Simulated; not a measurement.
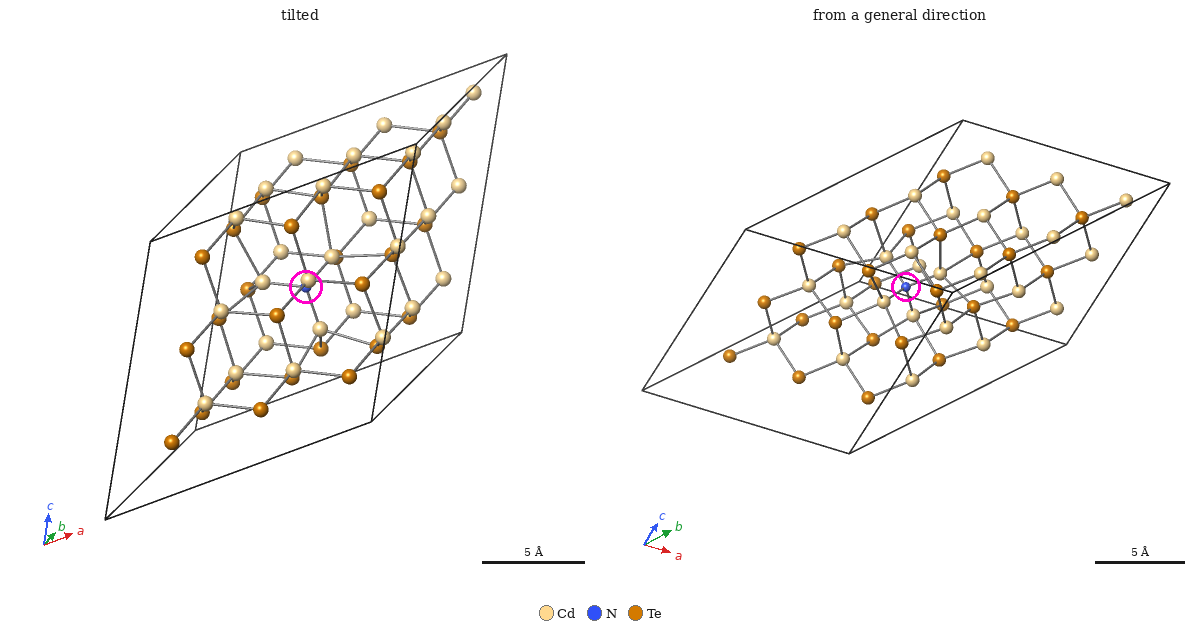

The crystal in a ball-and-stick representation, seen slightly off an axis and from a general direction. Atoms at the boundary of the supercell (the box) are drawn once for each face, edge or corner they touch. The host is CdTe, in a cell of 54 sites, and the cell carries a charge of -1. A ring marks the defect's site.

Question: Spot the defect.

Answer: Nitrogen on a tellurium site (a substitutional impurity). It is bonded to four Cd in a tetrahedral arrangement at about 2.2 Å.

The atoms were relaxed in the host's cell with DFT PBE, scalar-relativistic, plane waves, PAW.

Time and hardware: the PBE relaxation behind this took 6.5 min of wall time on 8 threads of Intel Xeon Platinum 8259CL (Skylake/Cascade Lake). Shared machine; development build.
